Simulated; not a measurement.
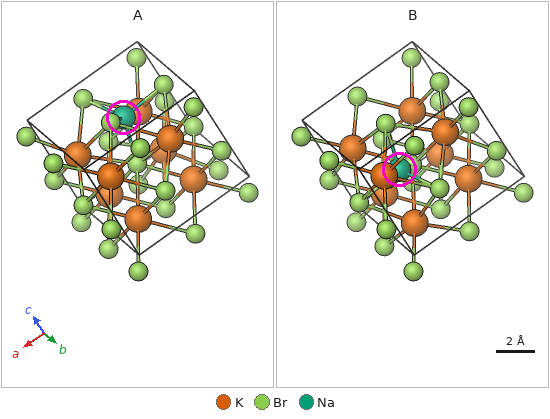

The two relaxed end points of a path for a defect cell of composition K8NaBr8 (cell charge +1) (17 atoms in the cell). A ball-and-stick model of the reduced simulation cell (origin moved), seen from a free direction. The moving atom is ringed, with any periodic copies. Lengths and directions refer to the drawn axes. Bonds to atoms that aren't drawn are left out.

Computed with DFT PBE, scalar-relativistic, plane waves, PAW.

The input:
```yaml
crystal:
  lattice:
    - [0.0, 6.6999344334, -6.6999344334]
    - [-6.6999344334, 0.0, -6.6999344334]
    - [-6.6999344334, 6.6999344334, 0.0]
  atoms:
    - { symbol: K, position: [0.5029654273, 0.0029665584, 0.5029813655] }
    - { symbol: K, position: [0.0004659526, 1.0029648203, 0.5029797595] }
    - { symbol: K, position: [0.5029653112, 0.5004623564, 0.5029811921] }
    - { symbol: K, position: [-0.0109350093, 0.4890618808, 0.5421866218] }
    - { symbol: K, position: [0.5029772701, 0.0029782221, 0.0004414484] }
    - { symbol: K, position: [-0.0108853598, 1.0420568493, -0.0109081969] }
    - { symbol: K, position: [0.5420444471, 0.4891168805, -0.0109025785] }
    - { symbol: K, position: [-0.0108857657, 0.4891118173, -0.0109084684] }
    - { symbol: Br, position: [0.766929344, 0.7474491661, 0.2475472092] }
    - { symbol: Br, position: [0.2474331655, 0.7474402589, 0.2475401256] }
    - { symbol: Br, position: [0.7500080881, 0.250007856, 0.2593516913] }
    - { symbol: Br, position: [0.2474338734, 0.2669595141, 0.247540561] }
    - { symbol: Br, position: [0.7499918772, 0.7593915268, 0.7499999616] }
    - { symbol: Br, position: [0.2473580141, 0.7473670351, 0.7672825299] }
    - { symbol: Br, position: [0.7499919119, 0.249992144, 0.7500000384] }
    - { symbol: Br, position: [0.2593966476, 0.2499898761, 0.749998966] }
    - { symbol: Na, position: [0.1272383638, 0.6272692216, 0.1275961186] }
total_charge: 1
basis:
  ecutwfc: 420
  xc_grid: 2
kpoints:
  mp_grid: { grid: [2, 2, 2], shift: [0.0, 0.0, 0.0] }
hamiltonian:
  xc: pbe
scf:
  occupations: { method: gaussian, width: 0.02 }
output:
  forces: true
neb:
  images: 5
  f_tol: 0.05
  max_iterations: 70
  order_check: false
  final_atoms:
    - { symbol: K, position: [0.5108881827, 0.0108857657, 0.4673175833] }
    - { symbol: K, position: [-0.0029648203, 0.9995340474, 0.5064105324] }
    - { symbol: K, position: [0.4995376436, 0.4970346888, 0.5064088597] }
    - { symbol: K, position: [-0.0029782221, 0.4970227299, 0.5063969406] }
    - { symbol: K, position: [0.5109381192, 0.0109350093, 0.0203134932] }
    - { symbol: K, position: [-0.0420568493, 1.0108853598, 0.0202632926] }
    - { symbol: K, position: [0.5108831195, 0.4579555529, 0.0202587491] }
    - { symbol: K, position: [-0.0029665584, 0.4970345727, 0.0089133512] }
    - { symbol: Br, position: [0.7500101239, 0.7406033524, 0.2593854897] }
    - { symbol: Br, position: [0.2525597411, 0.7525668345, 0.24241355] }
    - { symbol: Br, position: [0.749992144, 0.2499919119, 0.2593676355] }
    - { symbol: Br, position: [0.2406084732, 0.2500081228, 0.2593833655] }
    - { symbol: Br, position: [0.7330404859, 0.7525661266, 0.7619339485] }
    - { symbol: Br, position: [0.2526329649, 0.7526419859, 0.7620075792] }
    - { symbol: Br, position: [0.750007856, 0.2500080881, 0.7499840943] }
    - { symbol: Br, position: [0.2525508339, 0.233070656, 0.7619257193] }
    - { symbol: Na, position: [0.3727307784, 0.8727616362, -0.1178962959] }
```

Run as
```bash
dft run input.yaml --threads 4 --pin off --max-ram 8192MiB --backend cpu --events-out ev --progress --plain --runs-dir out
```

Predict the minimum-energy path and its barrier.

The barrier is about 0.74 eV in both directions, with image 3 at the top; the ends have the same energy. The Na atom travels furthest, 3.29 Å from end to end, along [1 1 −1], on a straight line. At the highest image its nearest neighbour (Br) is 2.62 Å away, against 2.79 Å at the start, and the surrounding atoms stand up to 0.35 Å off the mean of their end positions. The band converged in 6 iterations. The largest component of the band force went from 1.9 to 0.012 eV/Å. The climbing image converged on the top of the path. Its curvatures weren't checked.

Energies of the converged images:

| image | path (Å) | E (eV) |
| --- | --- | --- |
| 0 | 0.00 | 0.000 |
| 1 | 0.67 | 0.128 |
| 2 | 1.34 | 0.503 |
| 3 | 2.01 | 0.743 |
| 4 | 2.67 | 0.503 |
| 5 | 3.34 | 0.128 |
| 6 | 4.01 | 0.000 |

The geometry at the top of the path:

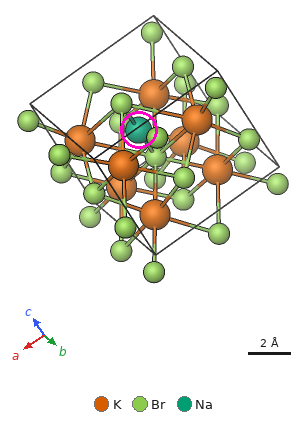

Limits of the set-up: the cell is charged, on a uniform background, and energies carry no finite-size correction.

Cost: 7 min on 4 threads of Intel(R) Xeon(R) Processor @ 2.50GHz (Skylake/Cascade Lake), with other jobs on the host, peak memory 2.9 GiB.
